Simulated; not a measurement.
# Calculations on W₄C₅ and related structures

### Relaxation

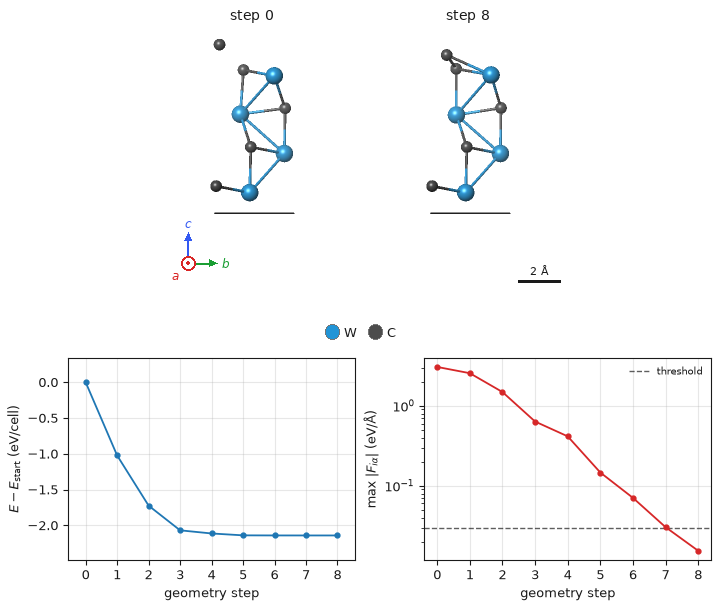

First and last geometry of a constrained relaxation of a slab of composition W4C5 (cut from the P-6m2 phase), with the history of the run. Style: ball-and-stick. Shown: the 2 × 1 repeat of the cell, outlined in the plane, without the vacuum, along the a axis.

Case: C put at a hollow W-C site. The slab is the (1 0 1) face of WC with C on it. 4 atoms are held fixed.

Computed with an electronic-structure code, DFT PBEsol, scalar-relativistic, plane waves, PAW. Settings: plane-wave cutoff 420 eV; k-point mesh 11 × 8 × 1; occupations gaussian; smearing width 0.1 eV; no spin polarisation; dipole correction; atoms relaxed in a fixed cell; force threshold 0.03 eV/Å; at most 70 steps.

Q: What do the curves and the structures tell?

A: It converged. After 8 geometry steps the energy has fallen by 2.141 eV per cell of the calculation. Largest force component left free by the constraints: 3.1 eV/Å at the start, 0.015 eV/Å at the end. A C atom moves most: 0.73 Å at 47° to the normal (−c side). Largest moves by element: C 0.73 Å, W 0.06 Å. The cell stays as it was. Near-neighbour distances that change, for instance: C–W 3.028 → 2.338 Å, C–C 2.217 → 1.658 Å, C–W 2.319 → 2.125 Å, C–W 2.089 → 2.238 Å. New near contacts form, among them: C–W (3.03 → 2.34 Å). Bond angles that change, for instance: W–C–W 87.8° → 80.8°, W–C–W 79.0° → 82.3°, W–C–W 133.3° → 136.5°.

```json
{"step": "0", "E − E(0), meV/atom": "0.00", "largest force component, eV/Å": "3.0583"}
{"step": "1", "E − E(0), meV/atom": "-113.69", "largest force component, eV/Å": "2.5539"}
{"step": "2", "E − E(0), meV/atom": "-191.58", "largest force component, eV/Å": "1.4856"}
{"step": "3", "E − E(0), meV/atom": "-229.90", "largest force component, eV/Å": "0.6353"}
{"step": "4", "E − E(0), meV/atom": "-234.79", "largest force component, eV/Å": "0.4146"}
{"step": "5", "E − E(0), meV/atom": "-237.71", "largest force component, eV/Å": "0.1463"}
{"step": "6", "E − E(0), meV/atom": "-237.85", "largest force component, eV/Å": "0.0706"}
{"step": "7", "E − E(0), meV/atom": "-237.88", "largest force component, eV/Å": "0.0304"}
{"step": "8", "E − E(0), meV/atom": "-237.88", "largest force component, eV/Å": "0.0154"}
```

Limits of the set-up: the periodic images lie only 2.9 Å apart, so the values are limited by the cell's size.

### Relaxation

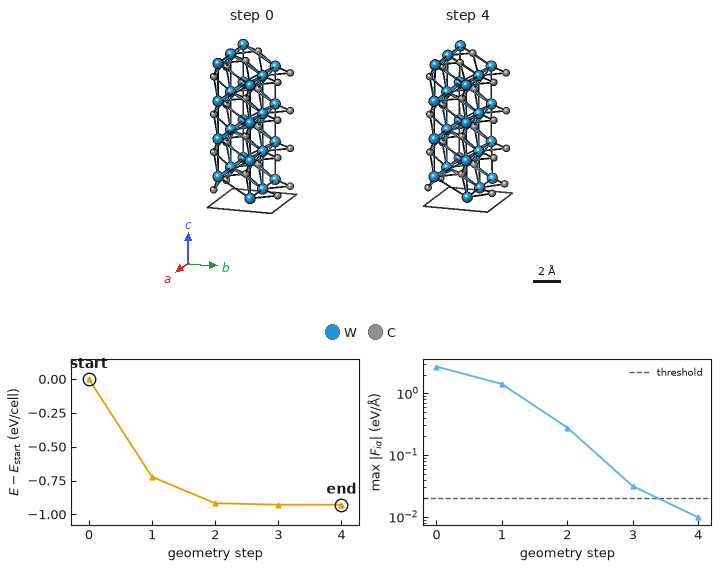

First and last geometry of a relaxation of a slab of composition WC (cut from the P-6m2 phase), with the history of the run. A ball-and-stick model of the 2 × 1 repeat of the cell, outlined in the plane, without the vacuum (origin shifted), seen slightly off an axis.

Case: (1 1 0) slab, atoms relaxed. The slab is the (1 1 0) face of WC.

Method: DFT PBEsol, scalar-relativistic, plane waves, PAW. Settings: plane-wave cutoff 420 eV; k-point mesh 12 × 7 × 1; occupations gaussian; smearing width 0.1 eV; no spin polarisation; dipole correction; atoms relaxed in a fixed cell; force threshold 0.02 eV/Å; at most 60 steps.

Question: What do the curves and the structures tell?

Answer: It converged. After 4 geometry steps the energy has fallen by 0.928 eV per cell of the calculation. The largest force component goes from 2.7 to 0.0098 eV/Å. The largest moves relative to the structure's centre, 0.20 Å, are those of C atoms. Largest moves by element: C 0.20 Å, W 0.13 Å. The cell stays as it was. Near-neighbour distances that change, for instance: C–W 2.191 → 2.032 Å, W–W 2.898 → 2.771 Å, W–W 2.898 → 2.806 Å, C–W 2.191 → 2.139 Å. Bond angles that change, for instance: W–C–W 135.1° → 143.2°, W–C–W 80.4° → 88.2°, W–C–W 135.1° → 131.8°. The run took 7.3 min on 2 threads of Arm Neoverse V1 (shared host), peak memory 1 GiB.

```json
{"step": "0", "E − E(0), meV/atom": "0.00", "largest force component, eV/Å": "2.6923"}
{"step": "1", "E − E(0), meV/atom": "-45.17", "largest force component, eV/Å": "1.4048"}
{"step": "2", "E − E(0), meV/atom": "-57.32", "largest force component, eV/Å": "0.2772"}
{"step": "3", "E − E(0), meV/atom": "-58.01", "largest force component, eV/Å": "0.0313"}
{"step": "4", "E − E(0), meV/atom": "-58.03", "largest force component, eV/Å": "0.0098"}
```

### A change

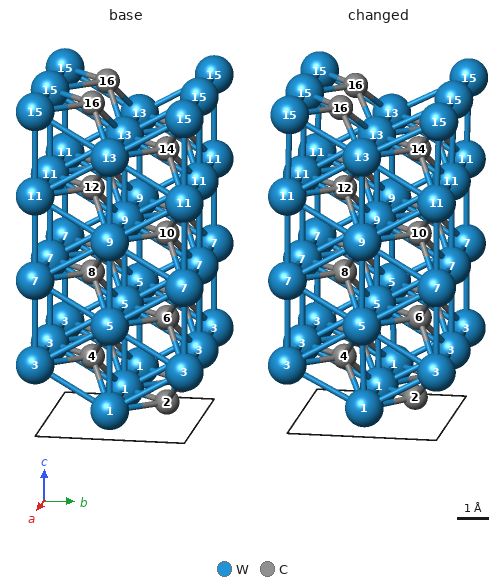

Left: a (1 1 0) slab of WC as cut from the relaxed bulk. Right: the same structure after one change, at the same scale. A ball-and-stick model of the 2 × 1 repeat of the cell, outlined in the plane, without the vacuum, seen slightly off an axis.

Level of theory: DFT PBEsol, scalar-relativistic, plane waves, PAW. Set-up: plane-wave cutoff 420 eV; occupations gaussian; smearing width 0.1 eV; no spin polarisation. The k-mesh is chosen for each cell (12×7×23, 12×7×1).

The atoms of the slab are relaxed at the bulk's in-plane cell.

How do the computed properties respond?

Answer. The surface energy (mean of the two faces) falls from 4.71 to 4.18 J/m². The top spacing, between the WC and WC planes, goes from 1.45 to 1.31 Å (−9.3 %), the bottom one (WC to WC) from 1.45 to 1.31 Å (−9.3 %). The top plane rumples by 0.06 Å. The cell stays as it was. The largest moves relative to the structure's centre, 0.20 Å, are those of C2 and C16. C16 goes at 39° to the normal (−c side). Largest moves by element: C 0.20 Å, W 0.13 Å. Near-neighbour distances before and after: C–W 2.191 → 2.032 to 2.201 Å, W–W 2.898 → 2.771 to 2.919 Å.
